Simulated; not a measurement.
System: MgO, space group P6_3/mmc (No. 194).

Input of the run:
```
crystal:
  lattice:
    - [3.429837335, 0.0, 0.0]
    - [-1.7149186675, 2.970326263, 0.0]
    - [0.0, 0.0, 4.1394144914]
  atoms:
    - { symbol: Mg, position: [0.6666666667, 0.3333333333, 0.75] }
    - { symbol: Mg, position: [0.3333333333, 0.6666666667, 0.25] }
    - { symbol: O, position: [0.6666666667, 0.3333333333, 0.25] }
    - { symbol: O, position: [0.3333333333, 0.6666666667, 0.75] }
basis:
  ecutwfc: 420
kpoints:
  mp_grid: { grid: [12, 12, 6] }
hamiltonian:
  xc: pbe
scf:
  occupations: { method: fixed }
output:
  eigenvalues: true
phonons:
  method: dfpt
  dielectric: true
  rigid_motions: translations
  eigenvectors: true
```

Command:
```bash
dft run input.yaml --threads 1 --pin off --max-ram 3072MiB --backend cpu --events-out ev --progress --plain --runs-dir out
```

Computed with an electronic-structure code: harmonic phonon frequencies at the zone centre with atoms at rest in the given cell, without the long-range term of polar modes, the three translations left out, imaginary frequencies are negative; plane waves with PAW datasets, Γ-centred k mesh. Level: PBE, no spin polarisation.

wave cutoff 420 eV; k mesh 12×12×6; occupations fixed; pressure 11 GPa; phonon method linear response.

Describe the result: the zone-centre optical phonon frequencies (the three acoustic modes are left out).

No frequency is imaginary, so the structure is stable to these displacements (zone-boundary modes weren't tested here). The highest mode lies at 575.1 cm⁻¹ (without the field of polar modes). The optical modes lie at 294.6 (×2), 410.1, 426.8, 543.5 (×2), 556.9 (×2), 575.1 cm⁻¹.

| frequency (cm⁻¹) |
| --- |
| 294.6 |
| 294.6 |
| 410.1 |
| 426.8 |
| 543.5 |
| 543.5 |
| 556.9 |
| 556.9 |
| 575.1 |

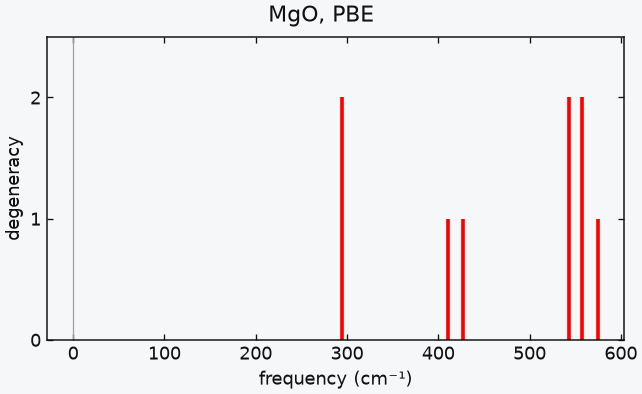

The PBE phonon run behind this took 2.4 min on one thread of Intel Xeon Platinum 8488C (Sapphire Rapids), with a peak memory of 1.2 GiB. The host was shared, so the time is rough. The program was a development build.
